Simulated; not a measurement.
A point defect in SiC. A set of calculations on one system.

Supercell: a = 6.16 Å, b = 6.16 Å, c = 15.43 Å, α = 84.28°, β = 78.50°, γ = 60.02°.

Computed with DFT PBE, scalar-relativistic, plane waves, PAW.

Core electrons are frozen (PAW), so the maps are meaningful between the atoms, not at the nuclei.

Part 1: The defect

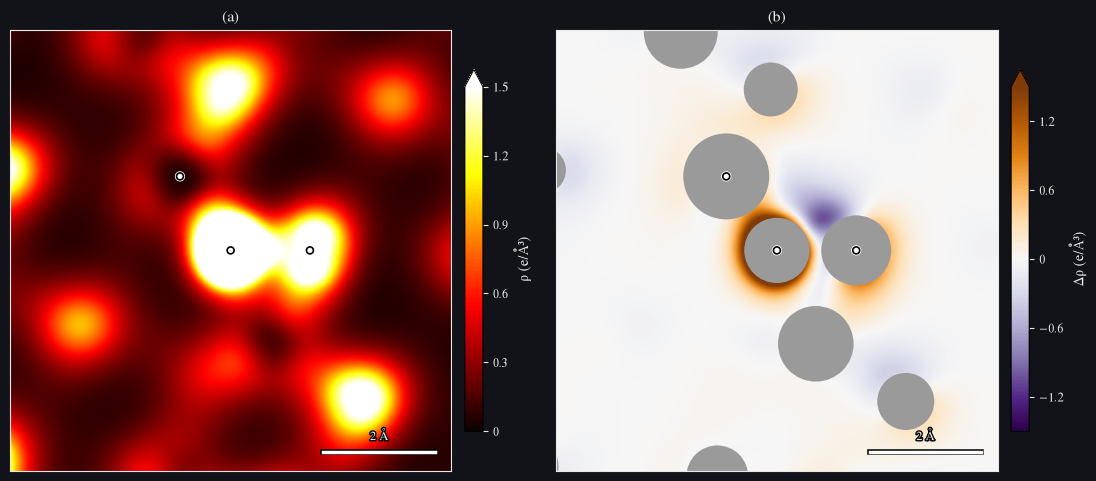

A point defect in SiC, in a 48-site supercell (relaxed): (a) valence pseudo-density and (b) its difference from the perfect crystal, on a plane through the defect site (centre) and two of its neighbours; periodic copies of the defect may show near the edges. Circles mark nuclei; grey discs cover the cores in (b).

Host space group Cmc2_1; k mesh 2×2×2, Gaussian smearing of 0.05 eV; spin-polarised. Periodic copies of the defect are only 6.2 Å apart, so its states may overlap. The defect started at one place with small seeded moments; other sites and spin states weren't tried.

Q: Which defect is it: interstitial O, interstitial H or a silicon vacancy?

A: Interstitial O: the cell holds an extra atom off the host sites. Counted by group (filled d shells left out), the cell holds 6 valence electrons more than the perfect one, and no moment.

Part 2: States near the Fermi level

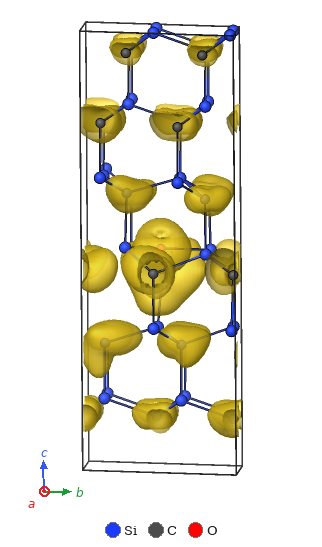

Interstitial O in SiC (48-site supercell, relaxed). Density of the Kohn–Sham states between −1.32 and −0.71 eV from the Fermi level (set midway between the highest filled and lowest empty level), scaled to one electron: yellow surface at 0.005 1/Å³, in the supercell (defect at the centre) seen at an oblique angle.

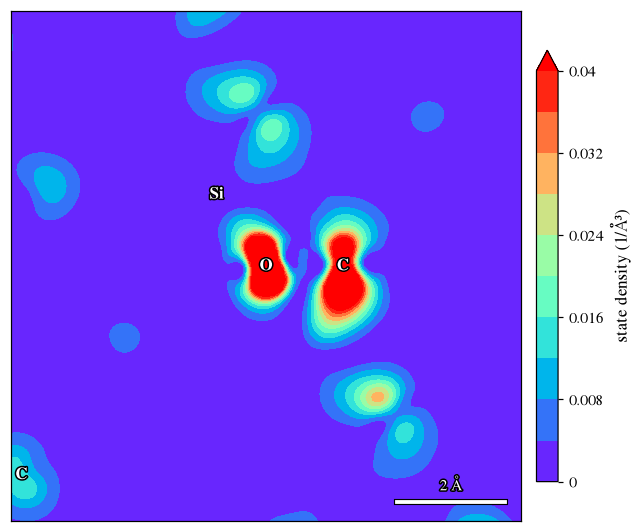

Also shown: a map on a plane through the defect site (centre) and two of its neighbours; periodic copies of the defect may show near the edges.

Q: Describe this state.

A: The summed density of these states is partly localised: about 35 % of it stands above the even share that like atoms far from the site hold, and about 20 % lies on the four atoms within 1.9 Å of the site, out of 49. The largest shares are on one C atom 1.4 Å from the site (10 %), the O atom at the site (10 %), one C atom 2.5 Å from the site (under 10 %) and one C atom 2.9 Å from the site (under 10 %). Shares are sums over atomic cells sized by the Bader volumes. Projected on a minimal set of atomic orbitals, a measure other than the cells, its character is C 2p (80 %), O 2p (10 %) and Si 3p (10 %). The window holds 4.2 one-electron states a cell. The perfect supercell's gap on this k mesh is 1.9 eV (semilocal functionals narrow gaps, and a coarse mesh can miss the band edges).

Part 3: Changing the charge

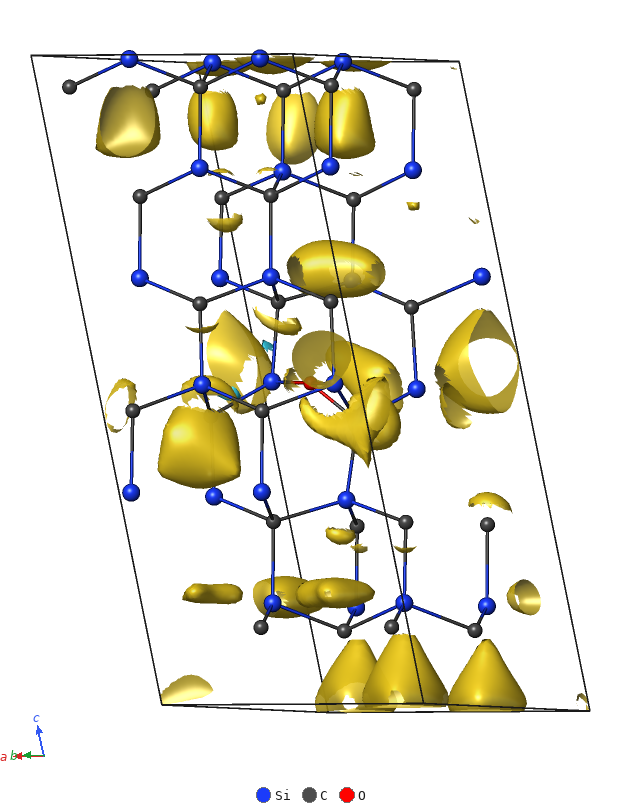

Interstitial O in SiC (48-site supercell, charge −1 at the neutral defect's positions). Change of density from the neutral defect, for each electron added, positive where density is gained: yellow surfaces at +0.005 and cyan ones at −0.005 1/Å³, in the supercell (defect at the centre) seen at an oblique angle (the regions close to the nuclei are left out). Cores are masked to 0.8 Å (Si), 0.6 Å (C) and 0.6 Å (O).

Host space group Cmc2_1; k mesh 2×2×2, Gaussian smearing of 0.05 eV; spin-polarised; the charge is compensated by a uniform background, with no correction for the cell's size. The O atom has relaxed 1.1 Å away from where it was put; distances are from its end position. Periodic copies of the defect are only 6.2 Å apart, so its states may overlap. The defect started at one place with small seeded moments; other sites and spin states weren't tried.

Q: Does the defect hold the charge?

A: The map is the change of the whole density, so it holds the host's screening as well as the carrier: under 10 % of it stands above the even share that like atoms far from the site hold, and under 10 % lies on the four atoms within 1.9 Å of the site, out of 49. Shares are sums over atomic cells sized by the Bader volumes. The moment goes from 0.0 to 0.4 μB; a value that isn't whole means levels partly filled under the smearing. The charged cell has no gap at its Fermi level and the moment changes by less than the charge: the charge is exchanged largely with partly filled bands or levels, so in this small cell it isn't a clean charge state of the defect, whatever the isolated defect does.

Run times: 2.6 min (neutral defect), 2.5 s (perfect supercell), 14 s (state densities) and 3.8 min (charged defect), on 4 threads of Intel(R) Xeon(R) 6975P-C (Granite Rapids), on a shared host.
